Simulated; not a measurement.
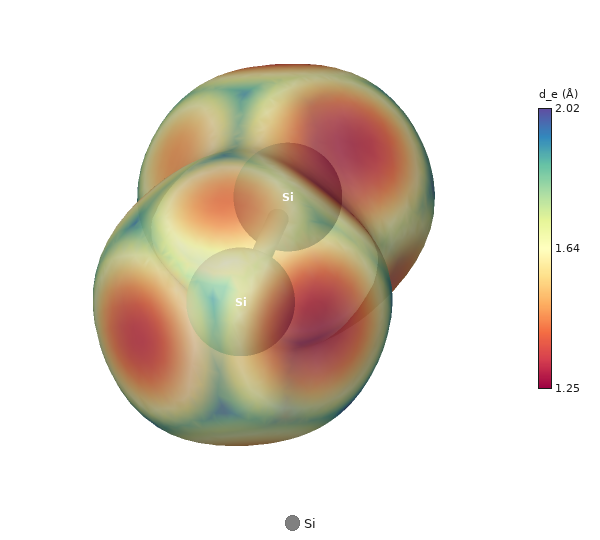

Hirshfeld surface computed for one Si2 unit (covalently bonded non-metal atoms) in Ti5Si4 (P4_12_12, No. 92), coloured by d_e.

The surface is where the fragment's share of the procrystal density (the sum of the densities of spherically averaged neutral Hartree-Fock atoms) equals one half. d_i and d_e are the distances from the surface to the nearest nucleus inside and outside.

The cell is taken from the geometry relaxed with the program, DFT PBE, scalar-relativistic, plane waves, PAW.

```xyz
36
Lattice="6.7086 0.0000 0.0000 0.0000 6.7086 0.0000 0.0000 0.0000 12.1957" Properties=species:S:1:pos:R:3 pbc="T T T"
Ti    6.6806    1.0023    7.5856
Ti    2.3520    3.3263   10.6345
Ti    4.3566    3.3824    4.5367
Ti    3.3263    2.3520    1.5612
Ti    3.3824    4.3566    7.6590
Ti    0.0280    5.7064    1.4878
Ti    1.0023    6.6806    4.6101
Ti    5.7064    0.0280   10.7079
Ti    0.0165    2.3146    2.6618
Ti    1.0397    3.3708    5.7108
Ti    5.6689    3.3378   11.8086
Ti    3.3708    1.0397    6.4849
Ti    3.3378    5.6689    0.3871
Ti    6.6921    4.3940    8.7597
Ti    2.3146    0.0165    9.5339
Ti    4.3940    6.6921    3.4360
Ti    1.1461    1.1461    0.0000
Ti    2.2082    4.5004    3.0489
Ti    4.5004    2.2082    9.1468
Ti    5.5626    5.5626    6.0978
Si    0.2957    2.0229    9.9215
Si    1.3314    3.6500    0.7747
Si    5.3772    3.0587    6.8726
Si    3.6500    1.3314   11.4210
Si    3.0587    5.3772    5.3231
Si    6.4130    4.6857    3.8236
Si    2.0229    0.2957    2.2742
Si    4.6857    6.4130    8.3721
Si    1.9772    2.3979    8.2033
Si    0.9564    5.3315   11.2523
Si    5.7522    1.3771    5.1544
Si    5.3315    0.9564    0.9434
Si    1.3771    5.7522    7.0413
Si    4.7314    4.3107    2.1055
Si    2.3979    1.9772    3.9924
Si    4.3107    4.7314   10.0902
```

### What is the shortest distance from the fragment to an atom outside it?

Si–Ti, 2.47 Å.

### How is the surface shared among contacts (nearest atom inside ··· nearest atom outside)?

Si···Ti 100 %. The surface faces 12 neighbours with more than 2 % of its area each: 12 Ti.

### Give the size and shape of the surface.

It encloses about 21.0 Å³, has an area of about 41 Å² and a globularity of 0.89 (1 for a sphere).

The PBE cell relaxation behind this (36 atoms in its input) took 12 min of wall time on 4 threads of Arm Neoverse V1, with a peak memory of 3.5 GiB. Launch command: `dft run input.yaml --threads 4 --pin off --max-ram 10240MiB --backend cpu --events-out ev --progress --plain --runs-dir out`. The host was shared with other jobs. The program was a development build.
